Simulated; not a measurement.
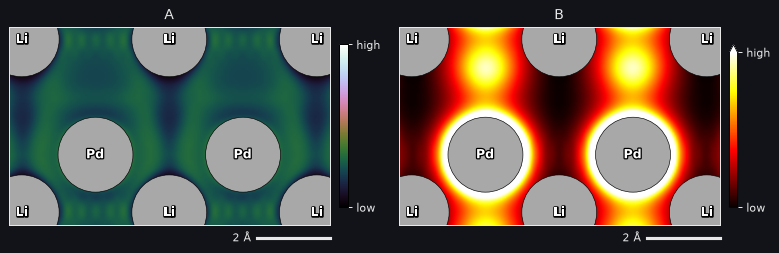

LiPd: 2 fields on the (110) plane of the conventional cell, with unlabelled colour scales. Grey discs cover the atomic cores.

Space group P-6m2; changed on purpose from its base cell (volume × 0.97, shape and atoms relaxed); computed pressure about 3 GPa in this cell; computed without spin polarisation.

These are results of DFT r2SCAN, scalar-relativistic, plane waves, PAW, not measurements.

```
Li Pd
1.0
     2.75083    0.00000    0.00000
    -1.37541    2.38229    0.00000
     0.00000    0.00000    4.06276
Li Pd
1 1
Direct
  0.00000 0.00000 0.00000
  0.33333 0.66667 0.50000
```

Question: Match the panels to the quantities (electron localisation function and valence pseudo-density).

Answer: Panel A: electron localisation function. Panel B: valence pseudo-density. From the grid: Li–Pd (2.58 Å): ρ at the midpoint is about 0.25 e/Å³; the ELF is about 0.25 at the midpoint: no shared electron pair shows on this line.

Cost: the r2SCAN fixed-volume relaxation behind this (2 atoms in its input) took 39 s (wall time) on one thread of Intel Xeon Platinum 8488C (Sapphire Rapids). The host was shared with other jobs. The program was a development build.
